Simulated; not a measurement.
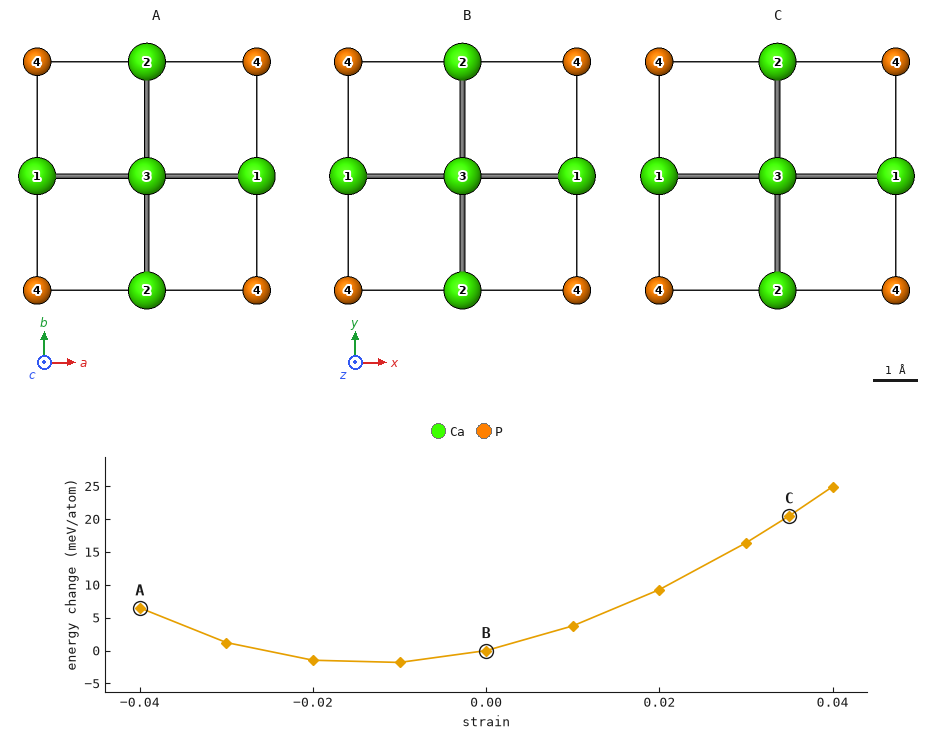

A scan of a crystal of Ca3P2 (Pm-3m): the cell is strained along x alone, with the atoms kept at their fractional coordinates. x, y and z are the Cartesian axes of the input. The lettered frames are marked on the plot. Style: ball-and-stick. Shown: the cell of the calculation, repeated 1 × 1 × 2 with one cell outlined, along the c axis.

Method: DFT PBEsol, scalar-relativistic, plane waves, PAW. (plane-wave cutoff 420 eV; k-point mesh 6 × 6 × 6; occupations gaussian; smearing width 0.03 eV; no spin polarisation). Energies (free energies at the smearing named) are counted from the cell as listed in its source, which wasn't relaxed.

### Describe the profile.

The lowest computed point lies at the strain −0.01 (−1.8 meV/atom). The unrelaxed reference is under a pressure of −1.5 GPa, which tilts the curve. The distortion takes the space group from Pm-3m to P4/mmm. At the strain −0.04 the cell of the drawing goes a 5.310 → 5.098 Å.

The computed points:

```
strain  energy change (meV/atom)
−0.040                       6.5
−0.030                       1.2
−0.020                      −1.5
−0.010                      −1.8
 0.000                       0.0
 0.010                       3.8
 0.020                       9.3
 0.030                      16.4
 0.035                      20.5
 0.040                      24.9
```

Run times: 9 of the runs behind this (PBEsol single point; inputs of 5 atoms) needed 5.5 to 12 s of wall time each (median 11 s), on one thread (processor not recorded). Launch command: `dft run input.yaml --threads 1 --pin off --max-ram 1228MiB --backend cpu --events-out ev --progress --plain --runs-dir out`. The program was a development build.
